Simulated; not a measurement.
Run report: Ge5H3, geometry relaxation (part 1 of 3)

System: Ge5H3 (slab, 8 atoms in the cell).
Method: DFT PBE+D3(BJ), scalar-relativistic, plane waves, PAW, no spin polarisation.

The structure derives from an entry of the Crystallography Open Database. The input holds or restrains some coordinates. Figures and captions count atoms from 1; the log counts them from 0 in places.

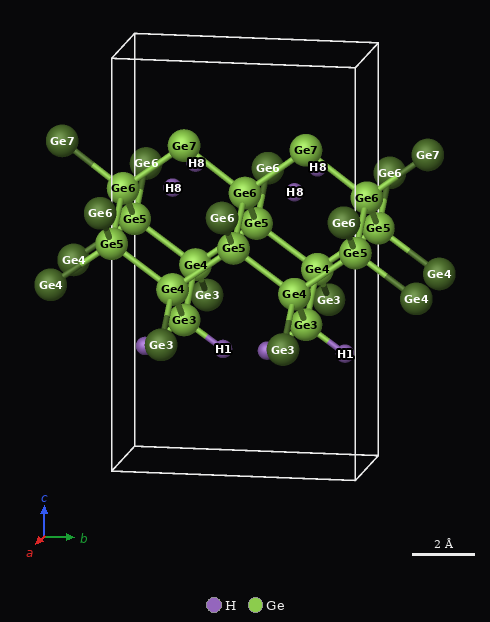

Fig. 1: The structure as given in the input (ball-and-stick view of the 1 × 2 repeat of the cell, with the vacuum cut short, seen slightly off an axis; neighbours outside the cell are drawn fainter; atoms are numbered from 1 in the order of the input). An atom can appear more than once, as a periodic image.

**The input**
```yaml
crystal:
  lattice:
    - [4.0300782715, 0.0, 0.0]
    - [0.0, 4.0300782715, 0.0]
    - [0.0, 0.0, 25.6116833489]
  atoms:
    - { symbol: H, position: [0.5, 0.8201104081, 0.3318797865] }
    - { symbol: H, position: [0.5, 0.1798895919, 0.3318797865] }
    - { symbol: Ge, position: [0.5, 0.5, 0.3674999364] }
    - { symbol: Ge, position: [0.0, 0.5, 0.4231326653] }
    - { symbol: Ge, position: [0.0, 0.0, 0.4794226653] }
    - { symbol: Ge, position: [0.5, 0.0, 0.534973502] }
    - { symbol: Ge, position: [0.5, 0.5, 0.5934804206] }
    - { symbol: H, position: [0.0, 0.5, 0.5552166334] }
basis:
  ecutwfc: 420
kpoints:
  mp_grid: { grid: [7, 7, 1] }
hamiltonian:
  xc: pbe
  dispersion: d3bj
scf:
  occupations: { method: gaussian, width: 0.1 }
output:
  forces: true
  eigenvalues: true
  write_density: true
  write_potential: true
  elf: true
  volumetric_format: npy
relax:
  adjacent_minimum: "off"
  f_tol: 0.03
  max_steps: 70
  constraints: [{ sites: [0, 1, 2, 3] }]
efield:
  axis: 3
  dipole_correction: true
```

Machine: 1 thread of Intel Xeon @ 2.50GHz (Skylake/Cascade Lake), 189 GiB of memory available, shared host.

Command:
```bash
dft run input.yaml --threads 1 --pin off --max-ram 2560MiB --backend cpu --events-out ev --progress --plain --runs-dir out
```

**The program's output**
```
Engine: dft, x86_64-unknown-linux-gnu
Pseudopotentials: kind: paw
Pseudopotential: H, paw, valence charge 1, recommended cutoff 420 eV (normal), H.paw
Pseudopotential: Ge, paw, valence charge 14, recommended cutoff 420 eV (normal), Ge.paw
Functional definition: PBE
  parameter kappa = 0.804
  parameter beta = 0.06672455060314922
  exchange = pbe_x(kappa = kappa, mu = beta*pi^2/3)
  correlation = pbe_c(beta = beta)
Crystal: 8 atoms, lattice volume = 415.973 Å³
Basis set: ecut = 420 eV, 8133 PW (Γ), exchange–correlation on 54×54×360 points (8 copies of the dense FFT grid, shifted against one another)
Bands: 45, of which v1, the nominal top of the filled ones, is band 37 counted from 1 (36 counted from 0)
Symmetry: 4 space group operations
Space group: Pmm2 (ITA 25), of the structure as read, at distance tolerance 7.5e-5 Å
k-points: 16 of 49
Non-local potential: H, projectors of the file, l = 0: 2, l = 1: 1
Non-local potential: Ge, projectors of the file, l = 0: 2, l = 1: 2, l = 2: 3, l = 3: 1
PAW form: soft (Blöchl's): semilocal exchange-correlation on the pseudo side does not see the compensation charge
PAW one-centre angular grid: H, 110 points (default); XC on 64 Gauss nodes
PAW one-centre angular grid: Ge, 590 points (default); XC on 64 Gauss nodes
Initial density: superposition of atomic densities (neutral atoms: chi_scale 0, normalization atom), corrected by the library's trained network
Initial wavefunctions: pseudopotential atomic-orbital guess
Functional: x = pbe(κ = 0.804, μ = 0.2195149727645171), c = pbe(β = 0.06672455060314922)
SCF iter   1: F=—  HF=-21521.028553 eV  |F-HF|=—  |Δ(HF+E_count)|=         —  Δρ=1.87e-3  dr2=6.93e-2  ethr=1.77e-3  p=-0.014 e·Å  D=-5.89e-3 V/Å  ΔV_dip=0.15 eV  dr2_dipole=1.81e-3  V_vac-E_F(+/−)=4.83/4.68 eV  ⟨swp⟩=7.1  Hψ=2908  notcnv=0
efield: sawtooth ramp at fractional position 0.9127 (placed from the atoms, in the widest stretch of the axis that holds none; the zero of the levels goes with the place), width 0.1000; the density the first Hamiltonian is built on has a dipole p = -0.014 e·Å; the dipole correction subtracts the counter field D = -5.89e-3 V/Å, which shifts the + side's vacuum level by +0.15 eV against the − side's; the planar-averaged density in the ramp window peaks in size at 1.0e-5 e/Å³
preconditioner: auto → LDOS  [metal: Δε(μ)=0.043 eV  Ē_g=21.596 eV  σ=0.100 eV  W_gap=0.23  n_scr=60 (ndim 8)  ℏωp=15.6 eV  f_vac=0.645  D(μ)=3.67/eV (n_scr^D=10)  β→1.0]
SCF iter   2: F=—  HF=-21521.018942 eV  |F-HF|=—  |Δ(HF+E_count)|=   9.61e-3  Δρ=9.10e-4  dr2=6.81e-3  ethr=9.49e-5  p=-0.025 e·Å  D=-1.10e-2 V/Å  ΔV_dip=0.28 eV  dr2_dipole=1.58e-5  V_vac-E_F(+/−)=4.97/4.68 eV  ⟨swp⟩=2.0  Hψ=994  notcnv=0  defer=53
SCF iter   3: F=—  HF=-21521.018980 eV  |F-HF|=—  |Δ(HF+E_count)|=   3.86e-5  Δρ=5.27e-4  dr2=2.43e-3  ethr=9.32e-6  p=-0.021 e·Å  D=-9.34e-3 V/Å  ΔV_dip=0.24 eV  dr2_dipole=5.85e-5  V_vac-E_F(+/−)=4.99/4.75 eV  ⟨swp⟩=2.0  Hψ=1251  notcnv=0  defer=53
SCF iter   4: F=—  HF=-21521.018206 eV  |F-HF|=—  |Δ(HF+E_count)|=   7.74e-4  Δρ=1.69e-4  dr2=4.07e-4  ethr=3.32e-6  p=-0.024 e·Å  D=-1.05e-2 V/Å  ΔV_dip=0.27 eV  dr2_dipole=5.81e-5  V_vac-E_F(+/−)=5.00/4.73 eV  ⟨swp⟩=2.0  Hψ=1260  notcnv=0  defer=53
SCF iter   5: F=—  HF=-21521.018160 eV  |F-HF|=—  |Δ(HF+E_count)|=   4.66e-5  Δρ=8.06e-5  dr2=1.10e-4  ethr=5.58e-7  p=-0.025 e·Å  D=-1.07e-2 V/Å  ΔV_dip=0.27 eV  dr2_dipole=2.54e-5  V_vac-E_F(+/−)=5.01/4.74 eV  ⟨swp⟩=2.0  Hψ=1250  notcnv=0  defer=53
SCF iter   6: F=-21521.018137 eV  HF=-21521.018154 eV  |F-HF|=1.71e-5  |Δ(HF+E_count)|=   6.03e-6  Δρ=3.00e-5  dr2=1.47e-5  ethr=3.08e-8  p=-0.025 e·Å  D=-1.10e-2 V/Å  ΔV_dip=0.28 eV  dr2_dipole=4.53e-6  V_vac-E_F(+/−)=5.02/4.74 eV  ⟨swp⟩=16.6  Hψ=6388  notcnv=0
SCF 1 converged in 6 iterations: F = -21521.018137 eV  dr2 = 1.47e-5
  greatest PAW one-centre occupation: 0.998 electrons in one spin orbital (limit 2), on the Ge atom at site 6 (counted from 0), in its partial waves of l = 2
relax step   1: F+E_penalty+E_count = -21521.01813652 eV  Δ(F+E_penalty+E_count) = +0.000e0 eV  max|allowed force component| = 7.008e-1 eV/Å  Δτ_max = 0.0000 Å  (6 SCF iters, dr2 threshold 2.25e-5 eV, accepted)
Initial density: handed on by an earlier stage of this run
Initial wavefunctions: those handed on with the density
iter 1 solved again at ethr=8.38e-5 eV; its pass at ethr=3.10e-3 eV (dr2=6.12e-2 eV) is discarded
SCF iter   1: F=—  HF=-21521.171765 eV  |F-HF|=—  |Δ(HF+E_count)|=         —  Δρ=2.85e-3  dr2=6.25e-2  ethr=8.38e-5  p=-0.025 e·Å  D=-1.10e-2 V/Å  ΔV_dip=0.28 eV  dr2_dipole=5.23e-3  V_vac-E_F(+/−)=5.10/4.82 eV  ⟨swp⟩=1.0  Hψ=2200  notcnv=0  defer=59
efield: sawtooth ramp at fractional position 0.9127 (handed on by an earlier solve), width 0.1000; the density the first Hamiltonian is built on has a dipole p = -0.025 e·Å; the dipole correction subtracts the counter field D = -1.10e-2 V/Å, which shifts the + side's vacuum level by +0.28 eV against the − side's; the planar-averaged density in the ramp window peaks in size at 8.7e-6 e/Å³
preconditioner: auto → LDOS  [metal: Δε(μ)=0.004 eV  Ē_g=21.695 eV  σ=0.100 eV  W_gap=0.02  n_scr=60 (ndim 8)  ℏωp=15.6 eV  f_vac=0.647  D(μ)=3.66/eV (n_scr^D=10)  β→1.0]
SCF iter   2: F=—  HF=-21521.159625 eV  |F-HF|=—  |Δ(HF+E_count)|=   1.21e-2  Δρ=9.85e-4  dr2=6.53e-3  ethr=8.38e-5  p=-0.027 e·Å  D=-1.16e-2 V/Å  ΔV_dip=0.30 eV  dr2_dipole=7.12e-4  V_vac-E_F(+/−)=5.07/4.78 eV  ⟨swp⟩=2.0  Hψ=780  notcnv=0  defer=59
SCF iter   3: F=—  HF=-21521.160178 eV  |F-HF|=—  |Δ(HF+E_count)|=   5.52e-4  Δρ=5.43e-4  dr2=2.31e-3  ethr=8.95e-6  p=-0.029 e·Å  D=-1.26e-2 V/Å  ΔV_dip=0.32 eV  dr2_dipole=5.14e-5  V_vac-E_F(+/−)=5.07/4.75 eV  ⟨swp⟩=2.0  Hψ=967  notcnv=0  defer=59
SCF iter   4: F=—  HF=-21521.159772 eV  |F-HF|=—  |Δ(HF+E_count)|=   4.05e-4  Δρ=2.36e-4  dr2=3.05e-4  ethr=3.17e-6  p=-0.029 e·Å  D=-1.26e-2 V/Å  ΔV_dip=0.32 eV  dr2_dipole=1.37e-5  V_vac-E_F(+/−)=5.06/4.74 eV  ⟨swp⟩=2.0  Hψ=969  notcnv=0  defer=59
SCF iter   5: F=—  HF=-21521.159715 eV  |F-HF|=—  |Δ(HF+E_count)|=   5.73e-5  Δρ=8.97e-5  dr2=5.72e-5  ethr=4.18e-7  p=-0.029 e·Å  D=-1.26e-2 V/Å  ΔV_dip=0.32 eV  dr2_dipole=2.17e-6  V_vac-E_F(+/−)=5.06/4.74 eV  ⟨swp⟩=2.1  Hψ=1100  notcnv=0  defer=59
SCF iter   6: F=-21521.159704 eV  HF=-21521.159709 eV  |F-HF|=4.30e-6  |Δ(HF+E_count)|=   6.51e-6  Δρ=4.05e-5  dr2=1.45e-5  ethr=4.21e-8  p=-0.029 e·Å  D=-1.26e-2 V/Å  ΔV_dip=0.32 eV  dr2_dipole=3.27e-7  V_vac-E_F(+/−)=5.06/4.74 eV  ⟨swp⟩=17.7  Hψ=7033  notcnv=0
SCF 2 converged in 6 iterations: F = -21521.159704 eV  dr2 = 1.45e-5
relax step   2: F+E_penalty+E_count = -21521.15970437 eV  Δ(F+E_penalty+E_count) = -1.416e-1 eV  max|allowed force component| = 5.470e-1 eV/Å  Δτ_max = 0.1949 Å  (6 SCF iters, dr2 threshold 3.07e-5 eV, accepted)
SCF iter   1: F=—  HF=-21521.303428 eV  |F-HF|=—  |Δ(HF+E_count)|=         —  Δρ=2.79e-3  dr2=3.72e-2  ethr=8.61e-4  p=-0.029 e·Å  D=-1.26e-2 V/Å  ΔV_dip=0.32 eV  dr2_dipole=2.44e-7  V_vac-E_F(+/−)=5.09/4.76 eV  ⟨swp⟩=3.9  Hψ=1431  notcnv=0  defer=59
efield: sawtooth ramp at fractional position 0.9127 (handed on by an earlier solve), width 0.1000; the density the first Hamiltonian is built on has a dipole p = -0.029 e·Å; the dipole correction subtracts the counter field D = -1.26e-2 V/Å, which shifts the + side's vacuum level by +0.32 eV against the − side's; the planar-averaged density in the ramp window peaks in size at 1.4e-5 e/Å³
preconditioner: auto → LDOS  [metal: Δε(μ)=0.090 eV  Ē_g=21.770 eV  σ=0.100 eV  W_gap=0.47  n_scr=60 (ndim 8)  ℏωp=15.6 eV  f_vac=0.649  D(μ)=2.46/eV (n_scr^D=8)  β→1.0]
SCF iter   2: F=—  HF=-21521.293525 eV  |F-HF|=—  |Δ(HF+E_count)|=   9.90e-3  Δρ=8.17e-4  dr2=3.49e-3  ethr=5.09e-5  p=-0.027 e·Å  D=-1.16e-2 V/Å  ΔV_dip=0.30 eV  dr2_dipole=7.38e-7  V_vac-E_F(+/−)=5.04/4.74 eV  ⟨swp⟩=2.0  Hψ=1028  notcnv=0  defer=59
SCF iter   3: F=—  HF=-21521.294381 eV  |F-HF|=—  |Δ(HF+E_count)|=   8.56e-4  Δρ=4.71e-4  dr2=1.65e-3  ethr=4.78e-6  p=-0.027 e·Å  D=-1.17e-2 V/Å  ΔV_dip=0.30 eV  dr2_dipole=8.97e-5  V_vac-E_F(+/−)=5.04/4.74 eV  ⟨swp⟩=2.0  Hψ=1100  notcnv=0  defer=59
SCF iter   4: F=—  HF=-21521.294010 eV  |F-HF|=—  |Δ(HF+E_count)|=   3.71e-4  Δρ=1.47e-4  dr2=1.58e-4  ethr=2.26e-6  p=-0.026 e·Å  D=-1.12e-2 V/Å  ΔV_dip=0.29 eV  dr2_dipole=1.02e-5  V_vac-E_F(+/−)=5.02/4.74 eV  ⟨swp⟩=2.0  Hψ=1091  notcnv=0  defer=59
SCF iter   5: F=—  HF=-21521.294018 eV  |F-HF|=—  |Δ(HF+E_count)|=   8.27e-6  Δρ=6.75e-5  dr2=1.14e-5  ethr=2.56e-8  p=-0.025 e·Å  D=-1.09e-2 V/Å  ΔV_dip=0.28 eV  dr2_dipole=3.49e-7  V_vac-E_F(+/−)=5.02/4.74 eV  ⟨swp⟩=17.4  Hψ=6726  notcnv=0
SCF iter   6: F=-21521.294013 eV  HF=-21521.294012 eV  |F-HF|=6.18e-7  |Δ(HF+E_count)|=   6.20e-6  Δρ=1.75e-5  dr2=2.54e-6  ethr=1.57e-8  p=-0.025 e·Å  D=-1.08e-2 V/Å  ΔV_dip=0.28 eV  dr2_dipole=4.15e-7  V_vac-E_F(+/−)=5.02/4.74 eV  ⟨swp⟩=13.3  Hψ=6564  notcnv=0
SCF 3 converged in 6 iterations: F = -21521.294013 eV  dr2 = 2.54e-6
relax step   3: F+E_penalty+E_count = -21521.29401279 eV  Δ(F+E_penalty+E_count) = -1.343e-1 eV  max|allowed force component| = 5.561e-1 eV/Å  Δτ_max = 0.1942 Å  (6 SCF iters, dr2 threshold 1.87e-5 eV, accepted)
SCF iter   1: F=—  HF=-21521.434192 eV  |F-HF|=—  |Δ(HF+E_count)|=         —  Δρ=2.69e-3  dr2=3.91e-2  ethr=4.81e-4  p=-0.025 e·Å  D=-1.08e-2 V/Å  ΔV_dip=0.28 eV  dr2_dipole=2.89e-3  V_vac-E_F(+/−)=4.99/4.71 eV  ⟨swp⟩=3.8  Hψ=1408  notcnv=0  defer=59
efield: sawtooth ramp at fractional position 0.9127 (handed on by an earlier solve), width 0.1000; the density the first Hamiltonian is built on has a dipole p = -0.025 e·Å; the dipole correction subtracts the counter field D = -1.08e-2 V/Å, which shifts the + side's vacuum level by +0.28 eV against the − side's; the planar-averaged density in the ramp window peaks in size at 1.5e-5 e/Å³
preconditioner: auto → LDOS  [metal: Δε(μ)=0.031 eV  Ē_g=21.817 eV  σ=0.100 eV  W_gap=0.17  n_scr=60 (ndim 8)  ℏωp=15.6 eV  f_vac=0.650  D(μ)=2.84/eV (n_scr^D=8)  β→1.0]
SCF iter   2: F=—  HF=-21521.426034 eV  |F-HF|=—  |Δ(HF+E_count)|=   8.16e-3  Δρ=7.81e-4  dr2=6.65e-3  ethr=5.35e-5  p=-0.019 e·Å  D=-8.45e-3 V/Å  ΔV_dip=0.22 eV  dr2_dipole=4.91e-4  V_vac-E_F(+/−)=4.94/4.72 eV  ⟨swp⟩=2.0  Hψ=1004  notcnv=0  defer=59
SCF iter   3: F=—  HF=-21521.426073 eV  |F-HF|=—  |Δ(HF+E_count)|=   3.87e-5  Δρ=5.13e-4  dr2=2.66e-3  ethr=9.11e-6  p=-0.019 e·Å  D=-8.17e-3 V/Å  ΔV_dip=0.21 eV  dr2_dipole=4.60e-4  V_vac-E_F(+/−)=4.93/4.72 eV  ⟨swp⟩=2.0  Hψ=1095  notcnv=0  defer=59
SCF iter   4: F=—  HF=-21521.425675 eV  |F-HF|=—  |Δ(HF+E_count)|=   3.98e-4  Δρ=1.85e-4  dr2=6.38e-4  ethr=3.64e-6  p=-0.017 e·Å  D=-7.19e-3 V/Å  ΔV_dip=0.18 eV  dr2_dipole=1.11e-4  V_vac-E_F(+/−)=4.91/4.73 eV  ⟨swp⟩=2.0  Hψ=1089  notcnv=0  defer=59
SCF iter   5: F=-21521.425527 eV  HF=-21521.425598 eV  |F-HF|=7.14e-5  |Δ(HF+E_count)|=   7.70e-5  Δρ=9.35e-5  dr2=4.76e-5  ethr=1.37e-7  p=-0.015 e·Å  D=-6.67e-3 V/Å  ΔV_dip=0.17 eV  dr2_dipole=7.18e-6  V_vac-E_F(+/−)=4.90/4.73 eV  ⟨swp⟩=18.1  Hψ=6828  notcnv=0
SCF 4 converged in 5 iterations: F = -21521.425527 eV  dr2 = 4.76e-5
relax step   4: F+E_penalty+E_count = -21521.42552661 eV  Δ(F+E_penalty+E_count) = -1.315e-1 eV  max|allowed force component| = 6.223e-1 eV/Å  Δτ_max = 0.1920 Å  (5 SCF iters, dr2 threshold 1.00e-4 eV, accepted)
SCF iter   1: F=—  HF=-21521.565580 eV  |F-HF|=—  |Δ(HF+E_count)|=         —  Δρ=2.39e-3  dr2=3.44e-2  ethr=5.27e-4  p=-0.015 e·Å  D=-6.67e-3 V/Å  ΔV_dip=0.17 eV  dr2_dipole=2.82e-3  V_vac-E_F(+/−)=4.83/4.66 eV  ⟨swp⟩=3.7  Hψ=1395  notcnv=0  defer=62
efield: sawtooth ramp at fractional position 0.9127 (handed on by an earlier solve), width 0.1000; the density the first Hamiltonian is built on has a dipole p = -0.015 e·Å; the dipole correction subtracts the counter field D = -6.67e-3 V/Å, which shifts the + side's vacuum level by +0.17 eV against the − side's; the planar-averaged density in the ramp window peaks in size at 9.6e-6 e/Å³
preconditioner: auto → LDOS  [metal: Δε(μ)=0.078 eV  Ē_g=21.848 eV  σ=0.100 eV  W_gap=0.39  n_scr=60 (ndim 8)  ℏωp=15.6 eV  f_vac=0.652  D(μ)=2.35/eV (n_scr^D=8)  β→1.0]
SCF iter   2: F=—  HF=-21521.559066 eV  |F-HF|=—  |Δ(HF+E_count)|=   6.51e-3  Δρ=5.86e-4  dr2=3.70e-3  ethr=4.71e-5  p=-0.013 e·Å  D=-5.79e-3 V/Å  ΔV_dip=0.15 eV  dr2_dipole=2.26e-4  V_vac-E_F(+/−)=4.85/4.70 eV  ⟨swp⟩=2.0  Hψ=972  notcnv=0  defer=62
SCF iter   3: F=—  HF=-21521.559336 eV  |F-HF|=—  |Δ(HF+E_count)|=   2.70e-4  Δρ=3.56e-4  dr2=1.39e-3  ethr=5.06e-6  p=-0.014 e·Å  D=-5.97e-3 V/Å  ΔV_dip=0.15 eV  dr2_dipole=2.78e-4  V_vac-E_F(+/−)=4.85/4.69 eV  ⟨swp⟩=2.1  Hψ=1230  notcnv=0  defer=62
SCF iter   4: F=—  HF=-21521.559119 eV  |F-HF|=—  |Δ(HF+E_count)|=   2.17e-4  Δρ=1.32e-4  dr2=3.26e-4  ethr=1.91e-6  p=-0.012 e·Å  D=-5.35e-3 V/Å  ΔV_dip=0.14 eV  dr2_dipole=5.73e-5  V_vac-E_F(+/−)=4.84/4.70 eV  ⟨swp⟩=2.0  Hψ=1161  notcnv=0  defer=62
SCF iter   5: F=-21521.559032 eV  HF=-21521.559075 eV  |F-HF|=4.31e-5  |Δ(HF+E_count)|=   4.42e-5  Δρ=6.98e-5  dr2=3.23e-5  ethr=1.37e-7  p=-0.012 e·Å  D=-5.07e-3 V/Å  ΔV_dip=0.13 eV  dr2_dipole=4.85e-6  V_vac-E_F(+/−)=4.84/4.71 eV  ⟨swp⟩=18.1  Hψ=6861  notcnv=0
SCF 5 converged in 5 iterations: F = -21521.559032 eV  dr2 = 3.23e-5
relax step   5: F+E_penalty+E_count = -21521.55903165 eV  Δ(F+E_penalty+E_count) = -1.335e-1 eV  max|allowed force component| = 5.580e-1 eV/Å  Δτ_max = 0.1921 Å  (5 SCF iters, dr2 threshold 1.00e-4 eV, accepted)
```

Time and hardware: the PBE+D3(BJ) relaxation behind this (8 atoms in its input) took 8.2 min on one thread of Intel Xeon at 2.5 GHz (Skylake/Cascade Lake). The machine was shared with other jobs. The program was a development build.
